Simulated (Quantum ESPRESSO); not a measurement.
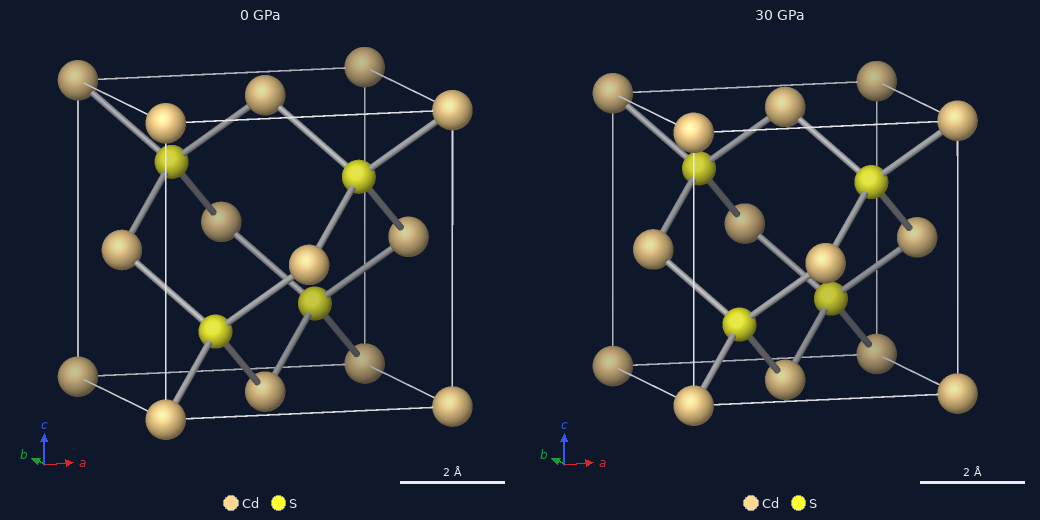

CdS, zinc blende type, space group F-43m (No. 216), relaxed (cell and atoms) under a series of hydrostatic pressures; the conventional cell is drawn at the lowest and the highest, to one scale (sticks follow a distance rule). The start was a structure as deposited in the Crystallography Open Database.

Alike in all runs: Quantum ESPRESSO 7.5; functional LDA; potentials SSSP 1.3 efficiency PBE; cutoff 939 eV; k mesh 8 × 8 × 8 on the run's cell of 2 atoms; occupations fermi-dirac, width 0.05 eV; no spin polarisation; no spin-orbit coupling.

```tsv
pressure (GPa)	volume (Å³/atom)	a (Å)	gap (eV)
0.0	24.021	5.771	0.87
2.0	23.363	5.718	0.93
5.1	22.537	5.649	1.00
10.1	21.443	5.556	1.09
20.1	?	?	?
30.0	18.733	5.312	1.30
```

Question: What equation of state do the given rows imply, and what volume does it predict for the missing row?

Answer: The fit gives V0 = 24.03 Å³/atom, B0 = 68 GPa and B0′ = 4.6, which puts the volume at 20.1 GPa at 19.86 Å³/atom. The run gave volume 19.865 Å³/atom; a 5.417 Å; gap 1.21 eV.

Question: How does the gap move over the whole range?

Answer: It widens from 0.87 to 1.30 eV.

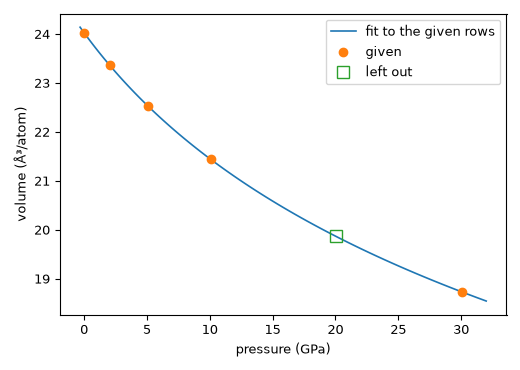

Volume against pressure, with the fit. The structure was kept in its own symmetry, so a change to another phase within this range wouldn't be seen. Gaps are the least found on the k-mesh, which can miss the band edges.

Caveat: the potentials were made for another functional, which shifts forces and pressure; semilocal functionals give gaps below the measured ones.

Timing: 6 timed runs behind this (LDA cell relaxation; inputs of 2 atoms) took 3.2 to 3.9 min of wall time each (median 3.3 min), on one thread of Arm Neoverse V2. Launch command: `OMP_NUM_THREADS=1 pw.x -in pw.in > pw.out`. The hosts were shared, so the times are rough.
